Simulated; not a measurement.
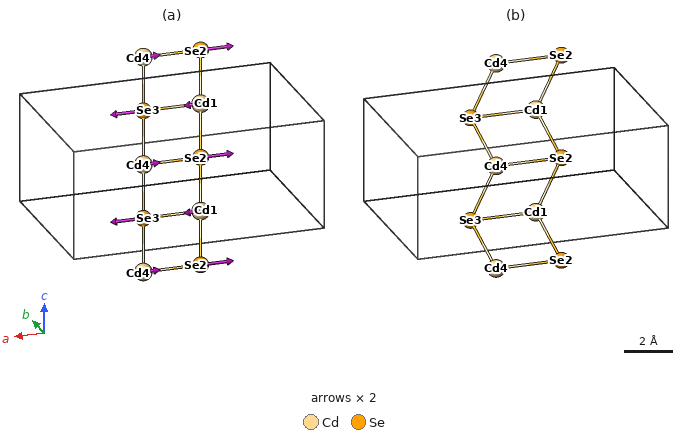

The structure of a wire of composition CdSe before (left) and after (right) a relaxation, at one scale. The purple arrows give the displacements (the part carried along by the change of the cell is left out), magnified 2 times.

Style: ball-and-stick. Shown: the cell of the calculation, with the vacuum cut short, from a free direction.

Case: ladder chain of atoms.

The calculation used an electronic-structure code, DFT PBE, scalar-relativistic, plane waves, PAW.

The input:
```yaml
crystal:
  lattice:
    - [11.5, 0.0, 0.0]
    - [0.0, 9.3, 0.0]
    - [0.0, 0.0, 4.829950474]
  atoms:
    - { symbol: Cd, position: [0.3897511305, 0.5, 0.0], spin: 0.5 }
    - { symbol: Se, position: [0.3897511305, 0.5, 0.5], spin: 0.5 }
    - { symbol: Se, position: [0.6102488695, 0.5, 0.0], spin: 0.5 }
    - { symbol: Cd, position: [0.6102488695, 0.5, 0.5], spin: 0.5 }
basis:
  ecutwfc: 420
kpoints:
  mp_grid: { grid: [1, 1, 14] }
hamiltonian:
  xc: pbe
scf:
  occupations: { method: gaussian, width: 0.05 }
output:
  forces: true
  stress: true
  eigenvalues: true
  populations: true
  write_density: true
  write_potential: true
  elf: true
  volumetric_format: npy
magnetization:
  spin_polarized: true
relax:
  adjacent_minimum: "off"
  f_tol: 0.01
  max_steps: 45
  cell: { fix: [a, b, alpha, beta, gamma], stress_tol: 0.03 }
```

Launched with:
```bash
dft run input.yaml --threads 2 --pin off --max-ram 5120MiB --backend cpu --events-out ev --progress --plain --runs-dir out
```

> Summarise the run.

The largest moves relative to the structure's centre, 0.74 Å, are those of Se2 and Se3. By element the largest moves are Se 0.74 Å, Cd 0.39 Å. Along the periodic axis the drawn cell goes c 4.830 → 4.611 Å (−4.5 %). Near-neighbour distances that change, for instance: Cd1–Se3 2.536 → 2.890 Å, Cd1–Se2 2.415 → 2.567 Å. Bond angles that change, for instance: Cd4–Se3–Cd4 180.0° → 127.8°, Se2–Cd1–Se2 180.0° → 127.8°, Cd1–Se3–Cd4 90.0° → 63.9°. The energy falls by 1.031 eV per cell of the calculation in 8 accepted moves (10 points after the start). Largest force component: 1.5 eV/Å at the start, 0.0086 eV/Å at the end. The line search rejected the trial step at point 6 of the run, counted from 0. The SCF was repeated once at an unchanged geometry on a basis and grid sized afresh for the cell, which shifted the energy by 1.2 meV per cell of the calculation at most. The program noted that the starting moments weren't kept. The run took 3.9 min on 2 threads of Arm Neoverse V1 (shared host), peak memory 0.91 GiB.
